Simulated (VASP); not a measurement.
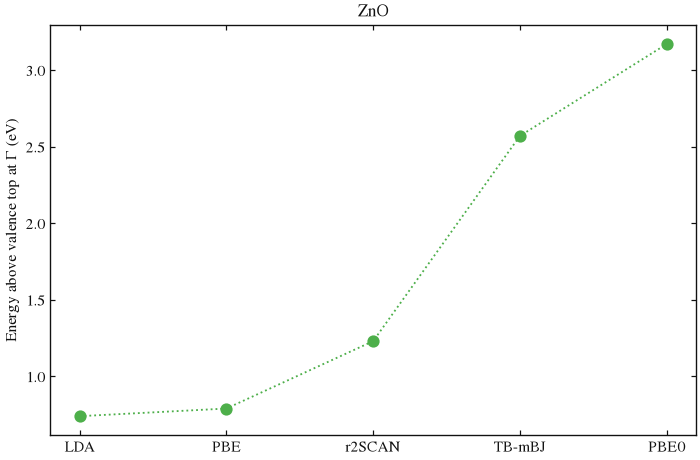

Lowest conduction level at Γ, counted from the valence-band top at Γ, by several methods on one cell of wurtzite ZnO, space group P6_3mc, 4 atoms in the cell; a = 3.237 Å, c = 5.224 Å (hexagonal axes). All runs are without spin-orbit coupling and carry no moments.

| method | program | Γ (eV) |
| --- | --- | --- |
| LDA | VASP | 0.74 |
| PBE | VASP | 0.79 |
| r2SCAN | VASP | 1.23 |
| TB-mBJ | VASP | 2.57 |
| PBE0 | VASP | 3.17 |

### One method is left out: HSE06. Predict its row. It was run as: HSE06, VASP PAW PBE potentials, release 64 (Zn, O), 6×6×3 k mesh, 520 eV cutoff, Gaussian smearing of 0.03 eV (VASP 6.6.1).

HSE06 screens off the long-range part of PBE0's exact exchange, so it lies between PBE and PBE0, here 0.67 eV under PBE0 at Γ. HSE06 gives 2.50 eV at Γ, which is +1.71 eV from PBE at Γ.

### How do the methods rank at Γ?

From low to high: LDA 0.74, PBE 0.79, r2SCAN 1.23, HSE06 2.50, TB-mBJ 2.57, PBE0 3.17 eV. Too close to rank are LDA against PBE (different potentials and meshes) and HSE06 against TB-mBJ (different meshes).

Settings. LDA: VASP PAW LDA potentials, release 64 (Zn, O), 9×9×5 k mesh, 520 eV cutoff, Gaussian smearing of 0.03 eV (VASP 6.6.1). PBE: VASP PAW PBE potentials, release 64 (Zn, O), 15×15×9 k mesh, 520 eV cutoff, Gaussian smearing of 0.03 eV (VASP 6.6.1). r2SCAN: VASP PAW PBE potentials, release 64 (Zn, O), 9×9×5 k mesh, 520 eV cutoff, Gaussian smearing of 0.03 eV (VASP 6.6.1). TB-mBJ: VASP PAW PBE potentials, release 64 (Zn, O), 9×9×5 k mesh, 520 eV cutoff, Gaussian smearing of 0.03 eV (VASP). PBE0: VASP PAW PBE potentials, release 64 (Zn, O), 6×6×3 k mesh, 520 eV cutoff, Gaussian smearing of 0.03 eV (VASP 6.6.1).

These are six of the 8 methods that were run on this cell. The cell was derived from a database entry in an earlier step, so it needn't be the measured one. r2SCAN, HSE06, TB-mBJ and PBE0: the PAW data sets were made with another functional. LDA, GGA and most meta-GGA functionals understate gaps. HSE06 and PBE0: the k mesh is thin for exact exchange. TB-mBJ: this is a model potential built to give gaps, with no total energy.

Timing: 6 timed runs behind this (inputs of 4 atoms) needed 45 s to 9.3 min of wall time each (median 5 min), on 2 to 4 MPI ranks of Intel Xeon Platinum 8375C (Ice Lake) or Intel Xeon Platinum 8559C (Emerald Rapids). Of these: LDA band structure, 45 s on 2 MPI ranks; TB-mBJ band structure, 1.7 min on 2 MPI ranks; r2SCAN band structure, 2.5 min on 2 MPI ranks; HSE06 band structure, 7.6 min on 4 MPI ranks; PBE0 band structure, 7.8 min on 4 MPI ranks. Launch command of the longest: `mpirun -np 2 vasp_std > vasp.out`. Each time covers all that its run computed. The hosts were shared with other jobs.
